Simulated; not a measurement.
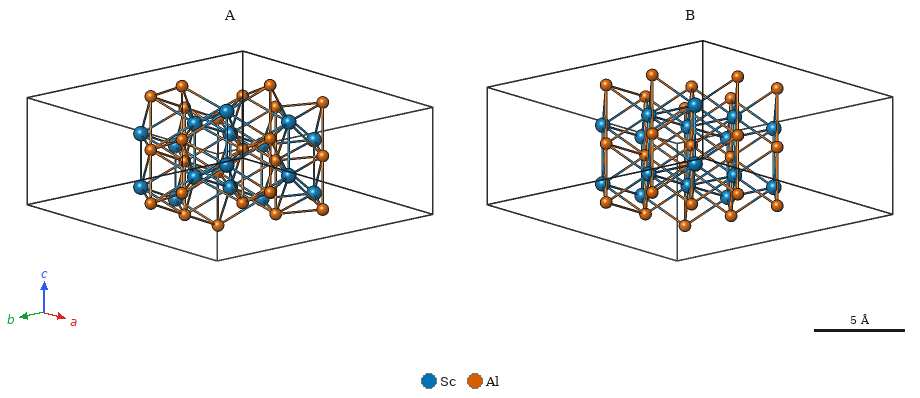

Two geometries of a wire of composition ScAl, drawn at one scale. One is the start of a relaxation, the other its converged end. The picture is a ball-and-stick view of the 2 repeat of the cell, with the vacuum cut short, seen from a free direction.

Level of theory: DFT PBE, scalar-relativistic, plane waves, PAW. (plane-wave cutoff 420 eV; k-point mesh 1 × 1 × 16; occupations gaussian; smearing width 0.05 eV; no spin polarisation; cell relaxed at fixed a, b, alpha, beta, gamma; force threshold 0.02 eV/Å; at most 45 steps)

Which geometry has the lower energy?

Answer. Structure A is the relaxed one. Case: wire along [0 0 1], 16 atoms a period. The largest move relative to the centre of the atoms is that of a Sc atom, 0.97 Å. By element the largest moves are Sc 0.97 Å, Al 0.86 Å. Along the periodic axis the drawn cell goes c 6.758 → 6.161 Å (−8.8 %). Some distances before and after: Sc–Sc 3.379 → 4.185 Å, Sc–Sc 3.379 → 4.134 Å, Sc–Sc 3.379 → 4.100 Å, Sc–Sc 3.379 → 3.973 Å. Among the angles between lasting bonds that change: Sc–Al–Sc 70.5° → 92.8°, Sc–Al–Sc 70.5° → 91.8°, Sc–Al–Sc 109.5° → 128.1°. The energy falls by 0.758 eV per cell of the calculation in 18 accepted moves (21 points after the start). Largest force component: 0.63 eV/Å at the start, 0.0031 eV/Å at the end. The line search rejected the trial steps at points 5, 17 of the run, counted from 0. At 1 point the geometry stayed and the basis and grid were re-selected for the new cell (energy shift of 4.2 meV per cell of the calculation at most each time).

Time and hardware: the PBE cell relaxation behind this (16 atoms in its input) took 4 min of wall time on 4 threads of AMD EPYC 9R45 (Zen 5), with a peak memory of 2.2 GiB. Launch command: `dft run input.yaml --threads 4 --pin off --max-ram 11264MiB --backend cpu --events-out ev --progress --plain --runs-dir out`. The host was shared, so the time is rough. The program was a development build.
